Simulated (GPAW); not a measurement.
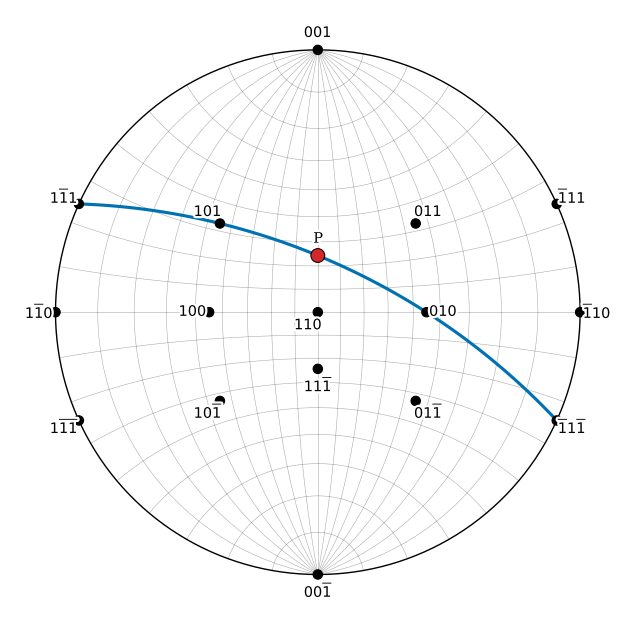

For SiS2, a cell listed in the Materials Project, as set up for an electronic-structure calculation: stereographic projection of plane normals (upper hemisphere) centred on (1 1 0). Geometry calculated from the standardised cell; symmetry tolerance 0.002 Å.

a = 5.559 Å, b = 5.559 Å, c = 8.674 Å, α = 90.00°, β = 90.00°, γ = 90.00°.

Index the pole marked P.

Answer. P is (1 1 1), 24.4° from the centre.

Which zone does the coloured great circle trace?

Answer. The zone [1 0 −1]: its poles satisfy h − l = 0.

What is the angle between the normals of (−1 1 −1) and (1 1 −1), and what are their d_hkl = 1/|g|?

Answer. 80.2°; d = 3.580 Å and 3.580 Å.

Cost: the PBE single point behind this (6 atoms in its input) needed 3.1 min (wall time) on one thread of Arm Neoverse V1. The host was shared, so the time is rough.
